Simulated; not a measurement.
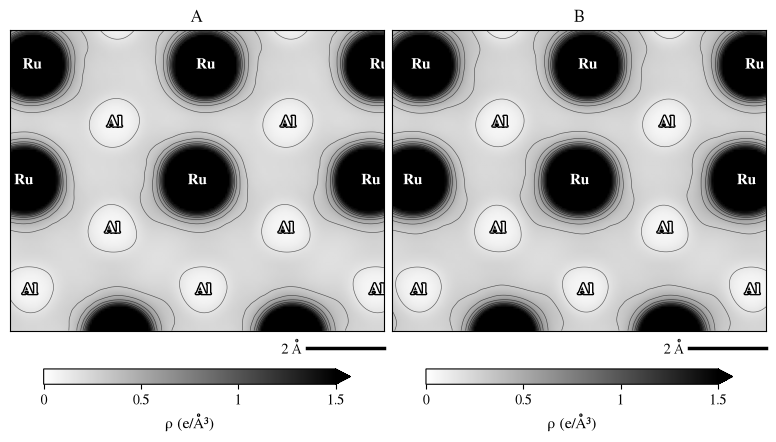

Al$_{3}$Ru$_{2}$. The valence pseudo-density of two cells that differ in size and shape, on the (001) plane of each (indices in the axes of the calculation cell), at one length scale and on one colour scale: A has 14.6 Å³ an atom and B 13.5.

Space group C2/m; a point of a scan over the structure, not its minimum; a structure from a database of computed crystals, not necessarily the ambient phase; computed without spin polarisation; PAW files of the earlier set (soft_1).

The calculation used an electronic-structure code, DFT PBEsol, scalar-relativistic, plane waves, PAW.

### What does the compression do to the bonding and the properties?

From the larger cell to the smaller, Al–Ru goes from 2.54 to 2.46 Å, and the density at its midpoint from 0.41 to 0.46 e/Å³; Al–Al goes from 2.69 to 2.62 Å, and the density at its midpoint from 0.21 to 0.23 e/Å³; the pressure goes from −12 to 1.1 GPa.

Of two timed runs behind this (PBEsol single point; inputs of 5 atoms), the shorter needed 95 s of wall time and the longer 1.8 min, on 4 threads of Arm Neoverse N1. The hosts were shared, so the times are rough. The program was a development build.
